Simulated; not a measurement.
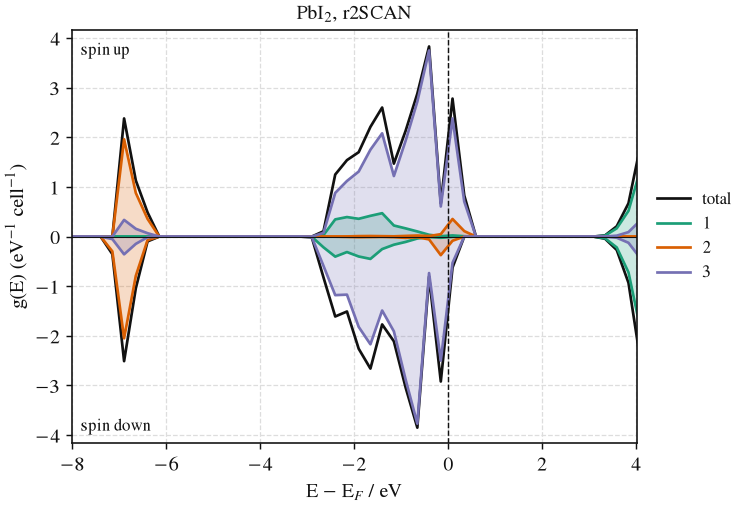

Density of states. Energies are counted from the Fermi level. The partial curves are projected on Löwdin-orthogonalised atomic shells. Spin-down states are drawn negative.

System: PbI₂, space group P-3m1, 3 atoms in the cell, a database entry, rescaled, cell charge +1 e; a = 4.62 Å, b = 4.62 Å, c = 7.07 Å, α = 90.00°, β = 90.00°, γ = 120.00°.

Method: DFT with r2SCAN, PAW plane waves, spin-polarised, 6×6×4 k mesh, 500 eV cutoff, Fermi-Dirac smearing of 0.037 eV.

Question: The numbered curves are projections. Which is which? The candidates: I 5p, Pb 6p, Pb 6s.

Answer: 1 is Pb 6p; 2 is Pb 6s; 3 is I 5p.

Question: Metal or insulator, and how many states lie at the Fermi level?

Answer: It is a metal. The density of states at the Fermi level isn't well fixed here: it changes fast, and within 0.3 eV it runs from 1.3 to 4.2 per eV and cell.

The cell carries a charge of +1 e on a uniform background. Spin-orbit coupling is left out, which matters for Pb.

Run time: the run behind this (3 atoms in its input) needed 4.2 min of wall time on one thread (processor not recorded). The program was a development build.
